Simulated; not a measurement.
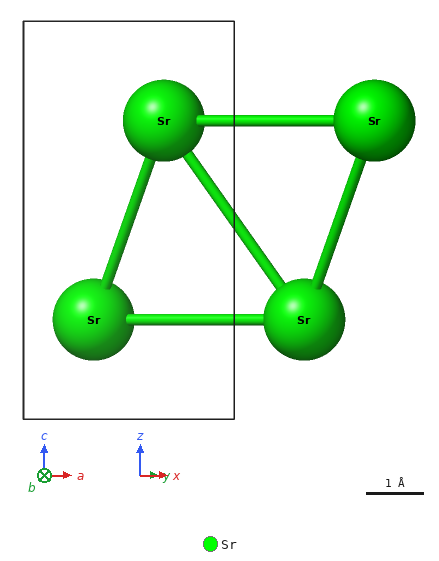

Crystalline Sr (P6_3/mmc): the cell is strained along z alone, with the atoms kept at their fractional coordinates. x, y and z are the Cartesian axes of the input. The picture shows the reference cell. A ball-and-stick model of the cell of the calculation, repeated 2 × 2 × 1 with one cell outlined, seen along the b axis.

Theory: DFT PBE, scalar-relativistic, plane waves, PAW. Settings: plane-wave cutoff 420 eV; k-point mesh 15 × 15 × 8; occupations gaussian; smearing width 0.15 eV; no spin polarisation. Energies (free energies at the smearing named) are counted from the cell as listed in its source, which wasn't relaxed.

The input:
```yaml
crystal:
  lattice:
    - [4.3100002207, 0.0, 0.0]
    - [-2.1550001104, 3.7325696814, 0.0]
    - [0.0, 0.0, 7.05]
  atoms:
    - { symbol: Sr, position: [0.3333333333, 0.6666666667, 0.25] }
    - { symbol: Sr, position: [0.6666666667, 0.3333333333, 0.75] }
basis:
  ecutwfc: 420
kpoints:
  mp_grid: { grid: [15, 15, 8] }
hamiltonian:
  xc: pbe
scf:
  occupations: { method: gaussian, width: 0.15 }
output:
  forces: true
  stress: true
  eigenvalues: true
```

Predict the energy profile (the strain: −0.020, −0.010, 0.000, 0.005, 0.015).

```
strain  energy change (meV/atom)
−0.020                      0.07
−0.010                     −0.41
 0.000                      0.00
 0.005                      0.53
 0.015                      2.22
```

Of the computed points the lowest is at the strain −0.01, −0.41 meV/atom. The end points stand at 0.07 meV/atom (−0.02) and 2.22 meV/atom (0.015). The curvature at zero strain, (1/V) d²E/dε², is about 24 GPa; it is C₃₃ with clamped ions. The distortion keeps the space group P6_3/mmc. At the strain −0.02 the cell of the drawing goes c 7.050 → 6.909 Å.

Time and hardware: 5 of the runs behind this (PBE single point; inputs of 2 atoms) took 8.3 to 8.4 s of wall time each (median 8.4 s), on one thread (processor not recorded). The program was a development build.
